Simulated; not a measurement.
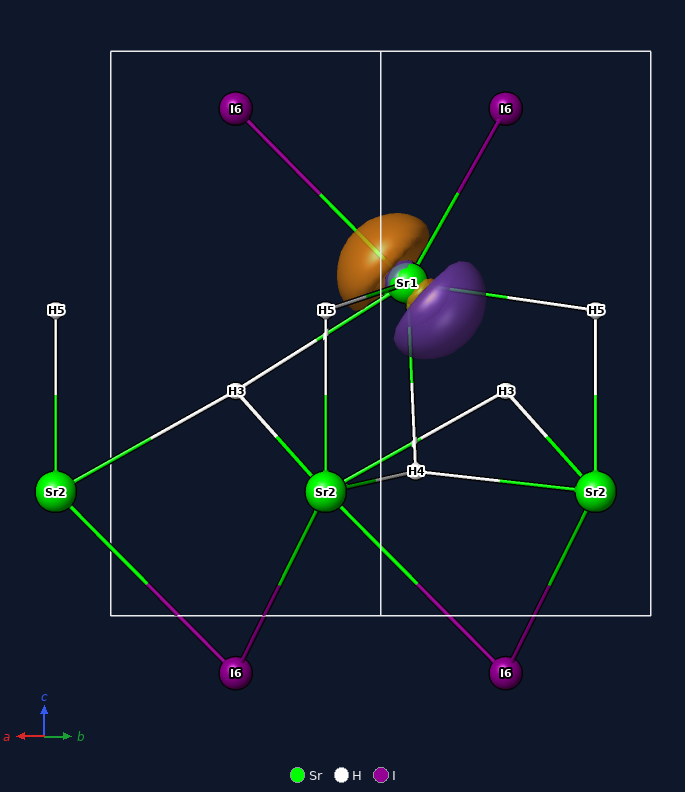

Sr$_{2}$H$_{3}$I: one atom of the 6-atom cell (and its periodic copies) was moved a little. Density after less density before, orange at +0.3 and purple at −0.3 e/Å³, seen along [110]; cell a = 4.24 Å, b = 4.24 Å, c = 7.68 Å, α = 90.00°, β = 90.00°, γ = 120.00°. The lobes lie largely inside the PAW sphere, where the density is a smoothed one.

Space group P-3m1. The cell comes from a database of computed structures, not from a measurement.

Computed with DFT PBE, scalar-relativistic, plane waves, PAW.

Question: Find the displaced atom and its direction.

Answer: Sr1 moved towards the orange lobe, up and to the left in the picture. In the run the shift was 0.15 Å roughly along [1 −2 1] in the axes of the cell drawn.

Question: What restoring force does the calculation give for this move?

Answer: The force on it changes by 0.59 eV/Å along the move, against it: a stiffness of about 4 eV/Å² for this sublattice shift.

Run times: 64 s (moved atom) and 28 s (base cell), on 2 threads of Arm Neoverse N1, with other jobs on the host.
